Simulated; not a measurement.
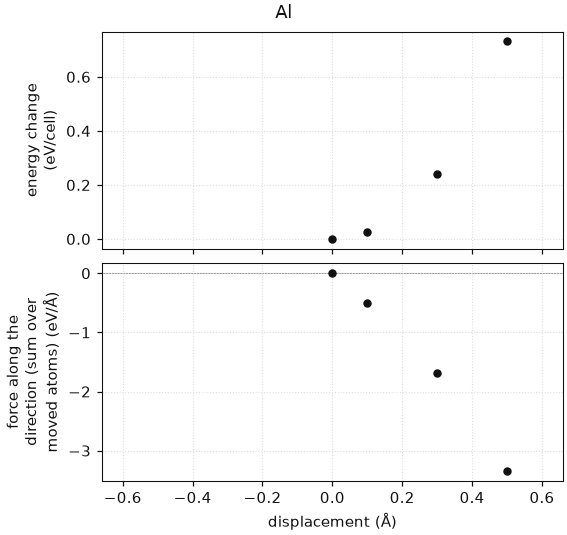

The picture above shows the energy change and force along the direction (sum over moved atoms) against displacement for Al, space group P6_3/mmc (No. 194).

Structure:
```yaml
crystal:
  lattice:
    - [2.83628, 0.00000, 0.00000]
    - [-1.41814, 2.45629, 0.00000]
    - [0.00000, 0.00000, 9.32215]
  atoms:
    - { symbol: Al, position: [0.00000, 0.00000, 0.00000] }
    - { symbol: Al, position: [0.33333, 0.66667, 0.25000] }
    - { symbol: Al, position: [0.00000, 0.00000, 0.50000] }
    - { symbol: Al, position: [0.66667, 0.33333, 0.75000] }
```

How it was computed, with an electronic-structure code: one atom of a crystal moved along a line, all else fixed, by plane-wave density functional theory with PAW datasets, free energies less that of the undisturbed cell; scalar-relativistic. Level: PBEsol, no spin polarisation.

wave cutoff 420 eV; k mesh 18×18×6; occupations Gaussian; smearing width 0.15 eV; k shift (0, 0, 0) (mesh steps); start relaxed; moved atom 1; direction (0, 0, 1) (Cartesian unit vector).

The points at displacement −0.4, 0.2 and 0.6 follow from computed ones by symmetry.

The points at displacement −0.6 Å, −0.4 Å, −0.2 Å, 0.2 Å, 0.4 Å and 0.6 Å are left out of the plot. What values does the calculation give there?

```json
{"displacement (Å)": "-0.6", "energy change (eV/cell)": "1.12", "force along the direction (sum over moved atoms) (eV/Å)": "4.42"}
{"displacement (Å)": "-0.4", "energy change (eV/cell)": "0.44", "force along the direction (sum over moved atoms) (eV/Å)": "2.43"}
{"displacement (Å)": "-0.2", "energy change (eV/cell)": "0.10", "force along the direction (sum over moved atoms) (eV/Å)": "1.05"}
{"displacement (Å)": "0.2", "energy change (eV/cell)": "0.10", "force along the direction (sum over moved atoms) (eV/Å)": "-1.05"}
{"displacement (Å)": "0.4", "energy change (eV/cell)": "0.44", "force along the direction (sum over moved atoms) (eV/Å)": "-2.43"}
{"displacement (Å)": "0.6", "energy change (eV/cell)": "1.12", "force along the direction (sum over moved atoms) (eV/Å)": "-4.42"}
```

Cost: 7 of the runs behind this (PBEsol single point; inputs of 4 atoms) took 15 to 38 s of wall time each (median 27 s), on one thread of Intel Xeon at 2.5 GHz (Skylake/Cascade Lake). Launch command: `dft run input.yaml --threads 1 --pin off --max-ram 2560MiB --backend cpu --events-out ev --progress --plain --runs-dir out`. The hosts were shared with other jobs. The program was a development build.
